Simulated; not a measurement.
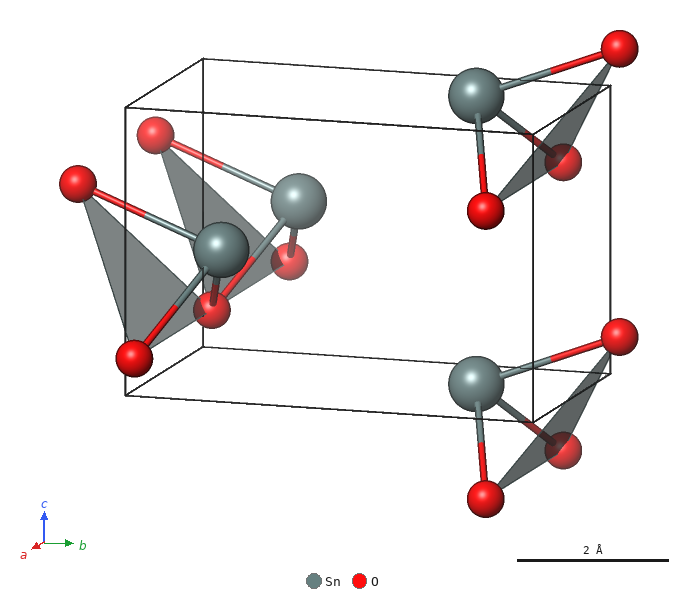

The crystal in a polyhedral representation, seen slightly off an axis. The box is the conventional unit cell; atoms on or close to its faces, edges and corners are drawn wherever they repeat. A few atoms beyond the faces are included. Cell: a = 3.35 Å, b = 5.71 Å, c = 3.92 Å, α = 90.00°, β = 90.00°, γ = 90.00°.

The model was built from a structure listed in the Materials Project. Earlier steps of the study may have refined or changed the cell and positions. It went into a calculation with the program.

### Describe the arrangement of the atoms.

The formula is SnO. It takes space group Pmn2_1 (No. 31) on a primitive orthorhombic lattice. Cell content 2 Sn, 2 O; Z = 2. Sn is surrounded by three O in a trigonal pyramidal arrangement at about 2.1 Å. O is coordinated by three Sn in a trigonal pyramidal arrangement at about 2.1 Å. The bonds build SnO layers parallel to (010).

Computational set-up: DFT PBE+D3(BJ), scalar-relativistic, plane waves, PAW, a plane-wave cutoff of 420 eV, the zone sampled with 8×6×6 points, Gaussian smearing of 0.02 eV, no spin polarisation.

### How large a gap does the method give, if there is one?

A semiconductor at this level, with a gap of 1.30 eV, indirect.

### What does a Bader analysis give?

Sn +1.26 e; O -1.26 e.

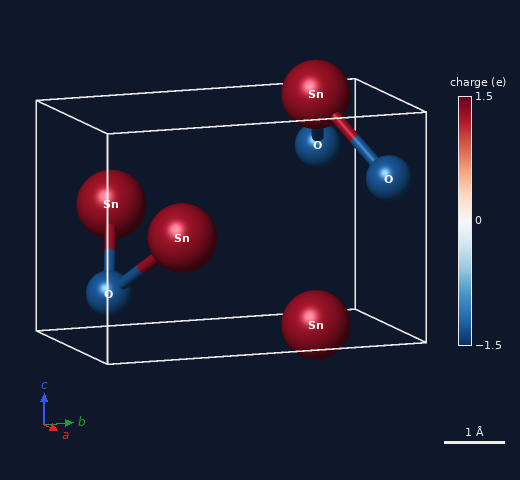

The atoms coloured by those charges. The run's cell of 4 atoms is drawn.

### Has the structure come to rest?

Yes. All forces vanish to within 0.01 eV/Å. The pressure is 0.0 GPa, close to zero.

Run time: a run of the PBE+D3(BJ) single point behind this (4 atoms in its input) needed 3.5 min of wall time on one thread of Intel Xeon at 2.5 GHz (Skylake/Cascade Lake), with a peak memory of 0.52 GiB. The command was `dft run input.yaml --threads 1 --pin off --max-ram 2560MiB --backend cpu --events-out ev --progress --plain --runs-dir out`. The host was shared, so the time is rough. The program was a development build.
